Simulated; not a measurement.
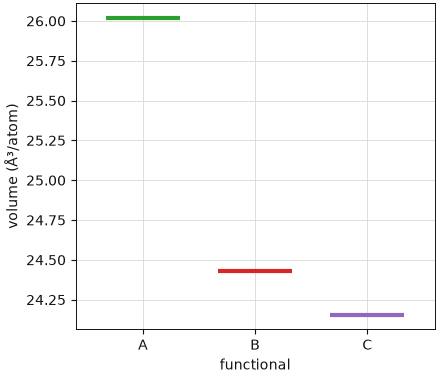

The figure shows the volume by functional for NaIn, space group Fd-3m (No. 227). The labels are replaced by letters. In alphabetical order the cases are: PBE; PBE+D3(BJ); PBEsol.

The cell holds 4 atoms.

Method: volume and cell lengths of one structure relaxed by several density functionals; plane waves with PAW datasets, Γ-centred k mesh. All runs: no spin polarisation.

occupations Gaussian; smearing width 0.1 eV.

The space group named is that of the starting cell.

Which letter stands for which functional?

A: PBE (26.0 Å³/atom); B: PBEsol (24.4 Å³/atom); C: PBE+D3(BJ) (24.2 Å³/atom).

Timing: 3 of the runs behind this (inputs of 4 atoms) took 29 to 34 s of wall time each, on one thread of Intel Xeon Platinum 8488C (Sapphire Rapids). The hosts were shared, so the times are rough. The program was a development build.
